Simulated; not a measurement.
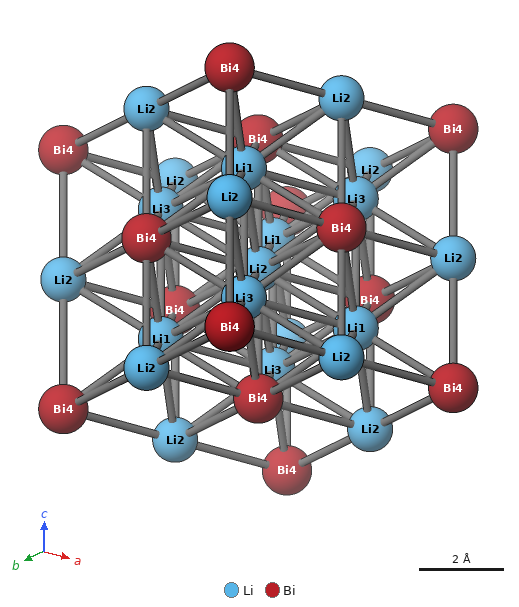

This is a symmetric starting cell of Li₃Bi. The picture is a ball-and-stick view of the conventional cell (4 times the calculation's cell), seen from a free direction. Lengths and directions refer to the drawn axes.

These are results of an electronic-structure code, DFT PBEsol, scalar-relativistic, plane waves, PAW, not measurements. Set-up: plane-wave cutoff 420 eV; k-point mesh 10 × 10 × 10; occupations gaussian; smearing width 0.05 eV; no spin polarisation.

The variant: All lengths are scaled by +4.2 % (volume +13.2 %), the atoms keeping their fractional coordinates. No relaxation follows. The starting cell wasn't computed here and needn't be at equilibrium, so pressure and forces aren't due to the change alone.

Input file:
```yaml
crystal:
  lattice:
    - [0.0, 3.4866761391, 3.4866761391]
    - [3.4866761391, 0.0, 3.4866761391]
    - [3.4866761391, 3.4866761391, 0.0]
  atoms:
    - { symbol: Li, position: [0.75, 0.75, 0.75] }
    - { symbol: Li, position: [0.5, 0.5, 0.5] }
    - { symbol: Li, position: [0.25, 0.25, 0.25] }
    - { symbol: Bi, position: [0.0, 0.0, 0.0] }
basis:
  ecutwfc: 420
kpoints:
  mp_grid: { grid: [10, 10, 10] }
hamiltonian:
  xc: pbesol
scf:
  occupations: { method: gaussian, width: 0.05 }
output:
  forces: true
  stress: true
  eigenvalues: true
```

Run as
```bash
dft run input.yaml --threads 1 --pin off --max-ram 1331MiB --backend cpu --events-out ev --progress --plain --runs-dir out
```

What does the calculation give for the changed structure?

The pressure is −3.2 GPa (not all of it need come from the change, since the unchanged cell can be under pressure at this level too). All forces vanish by symmetry. Near-neighbour distances before and after: Li–Li 3.345 → 3.487 Å, Bi–Li 3.345 → 3.487 Å, Li–Li 2.897 → 3.020 Å, Bi–Li 2.897 → 3.020 Å. The space group stays Fm-3m (No. 225).

The changed structure in the same view:

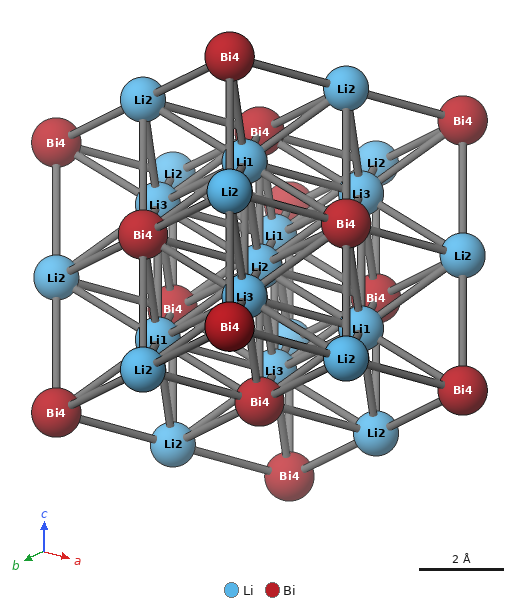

Run time: the PBEsol single point behind this (4 atoms in its input) took 9.6 s of wall time on one thread (processor not recorded). The program was a development build.
